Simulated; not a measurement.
TlBiTe₂ (space group R-3m, No. 166). Coordinates: coordinates from a relaxation with the program, DFT, PBE, plane waves, PAW.

```cif
data_structure
_symmetry_space_group_name_H-M 'R-3m:H'
_symmetry_Int_Tables_number 166
_cell_length_a 4.5899
_cell_length_b 4.5899
_cell_length_c 23.8769
_cell_angle_alpha 90.000
_cell_angle_beta 90.000
_cell_angle_gamma 120.000
_cell_volume 435.63
loop_
_atom_site_label
_atom_site_type_symbol
_atom_site_symmetry_multiplicity
_atom_site_Wyckoff_symbol
_atom_site_fract_x
_atom_site_fract_y
_atom_site_fract_z
_atom_site_occupancy
Tl1 Tl 3 a 0.00000 0.00000 0.00000 1
Bi1 Bi 3 b 0.33333 0.66667 0.16667 1
Te1 Te 6 c 0.66667 0.33333 0.09260 1
```

Bonds are taken as Bi–Te below 3.6 Å; Tl is left out of the net, as the electropositive filling of the structure. Atoms with one bond or none are removed and atoms with two bonds are replaced by edges, until no such atom is left.

Derive the underlying net.

The result is a binodal (3,6)-connected, two-periodic (layers) net: Te is a 3-connected node; Bi is a 6-connected node, in the ratio 2:1. It is the kgd net, known from the layers of CdI2 (1T type). The layers lie parallel to (001).

```csv
node,links,point symbol,coordination sequence
Te,3,4³,3 12 9 24 15
Bi,6,4⁶·6⁶·8³,6 6 18 12 30
```

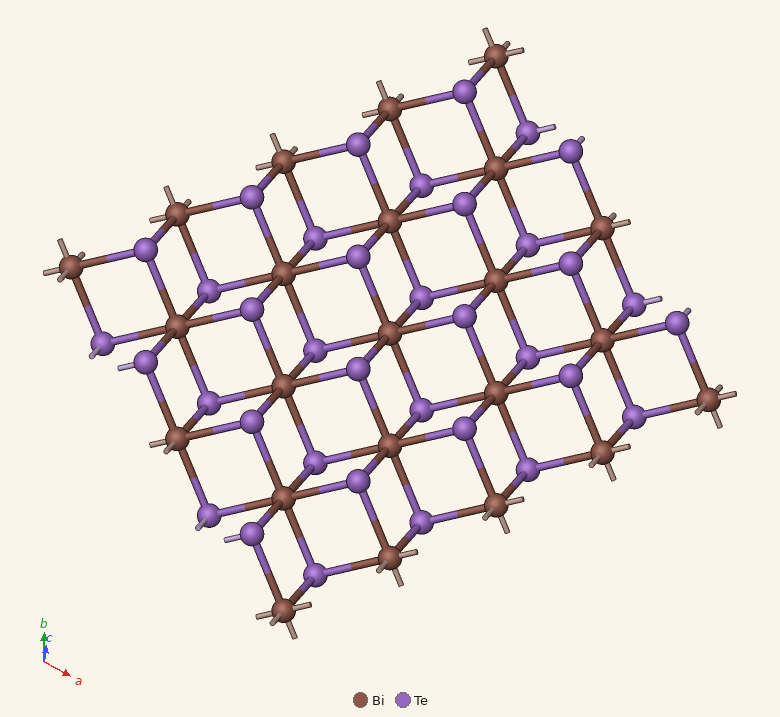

Nodes are coloured by element. One layer is drawn. Short stubs are edges that leave the cut-out.

The PBE relaxation behind this (4 atoms in its input) took 53 s of wall time on 2 threads (processor not recorded). Launch command: `dft run input.yaml --threads 2 --pin off --max-ram 2211MiB --backend cpu --events-out ev --progress --plain --runs-dir out`. The program was a development build.
